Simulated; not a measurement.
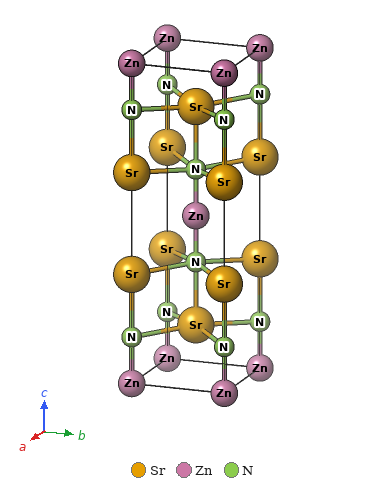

Drawn in the ball-and-stick manner and seen slightly off an axis. One conventional unit cell is outlined, and atoms on its boundary appear in each equivalent place. Cell: a = 3.86 Å, b = 3.86 Å, c = 12.96 Å, α = 90.00°, β = 90.00°, γ = 90.00°.

Note that this is a structure as deposited in the Crystallography Open Database, scaled to 100.5 % of the listed volume, and that it hasn't been relaxed. A calculation with the program used it as input.

**Describe the arrangement of the atoms.**

The formula is Sr$_{2}$ZnN$_{2}$. The structure has I4/mmm (No. 139) symmetry and a body-centred tetragonal lattice. In the cell are 4 Sr, 2 Zn, 4 N, which makes 2 formula units. The coordination shell of Sr holds five N in a distorted square pyramidal arrangement at about 2.5 to 2.7 Å. The coordination shell of Zn holds two N in a linear arrangement at about 1.9 Å. Each N atom is coordinated by five Sr and one Zn in a distorted octahedral arrangement (about 2.5 to 2.7 Å to Sr, 1.9 Å to Zn). With all bonds counted the structure is a three-dimensional framework. Leaving out the bonds to Sr, what remains is separate ZnN2 groups.

The calculation used an electronic-structure code, DFT, PAW plane waves, PBE, with a kinetic-energy cutoff of 420 eV, k-points about 0.24 Å⁻¹ apart, cold smearing of 0.1 eV, no spin polarisation.

**Predict the gap.**

A semiconductor at this level, with a gap of 0.69 eV on the k-mesh.

**Give the Bader charge of each element.**

Sr +1.42 e; Zn +0.45 e; N -1.64 e.

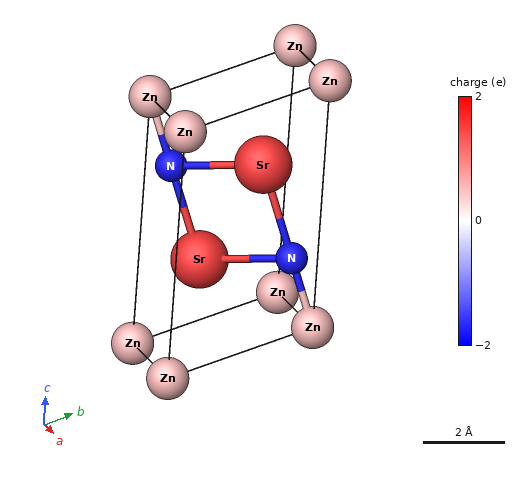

The atoms coloured by those charges. The run's cell of 5 atoms is drawn, so axes and origin can differ from the first picture.

**Is the structure relaxed at this level of theory?**

No. The largest force is 0.62 eV/Å, on N. The pressure is -0.8 GPa. The stress isn't hydrostatic: its largest component is 3.3 GPa in size.

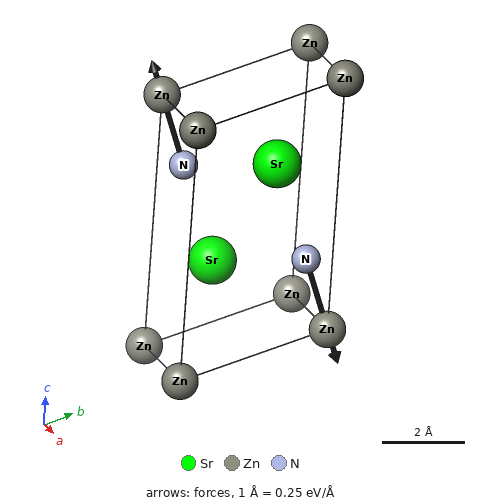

The forces as arrows. The run's cell of 5 atoms is drawn, so axes and origin can differ from the first picture.

Time and hardware: the run behind this (5 atoms in its input) took 48 s of wall time on one thread (processor not recorded). The program was a development build.
